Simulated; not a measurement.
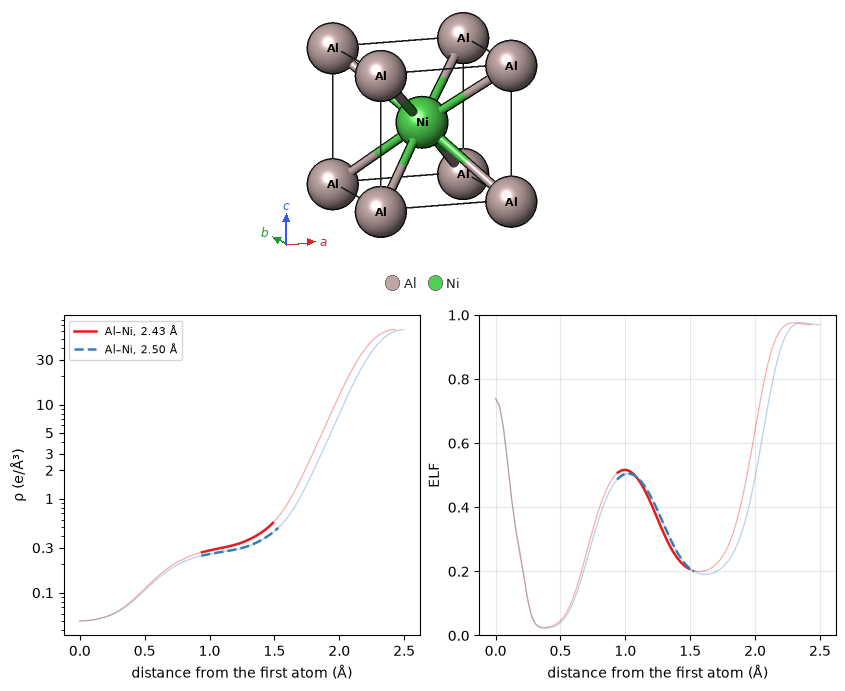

*AlNi. Valence electron density and ELF along straight lines between neighbouring atoms. Thin, pale parts lie inside the atomic spheres. The structure is drawn too.*

Space group P4mm; a point of a scan over the structure, not its minimum; changed on purpose from its base cell (mode 6 frozen in at -0.040 Å, equal normal strain along x, y and z -0.0167); not relaxed (largest force 0.4 eV/Å); computed pressure about 9 GPa in this cell; computed without spin polarisation; PAW files of the earlier set (soft_1).

All numbers below come from an electronic-structure code, DFT PBE, scalar-relativistic, plane waves, PAW.

In a PAW calculation such maps are meaningful between the atoms, not at the nuclei.

```
Al Ni
1.0
     2.84442    0.00000    0.00000
     0.00000    2.84442    0.00000
     0.00000    0.00000    2.84442
Al Ni
1 1
Direct
  0.00000 0.00000 0.98617
  0.50000 0.50000 0.50636
```

**Compare the contacts.**

Al–Ni (2.43 Å): ρ at the midpoint is about 0.33 e/Å³; the ELF is about 0.40 at the midpoint.
Al–Ni (2.50 Å): the density is about 0.3 e/Å³ at the midpoint; the ELF is about 0.40 at the midpoint.

Cost: the PBE single point behind this (2 atoms in its input) took 22 s of wall time on 2 threads of Arm Neoverse N1, with a peak memory of 0.48 GiB. The command was `dft run input.yaml --threads 2 --pin off --max-ram 4096MiB --backend cpu --events-out ev --progress --plain --runs-dir out`. The host was shared, and the program was a development build.
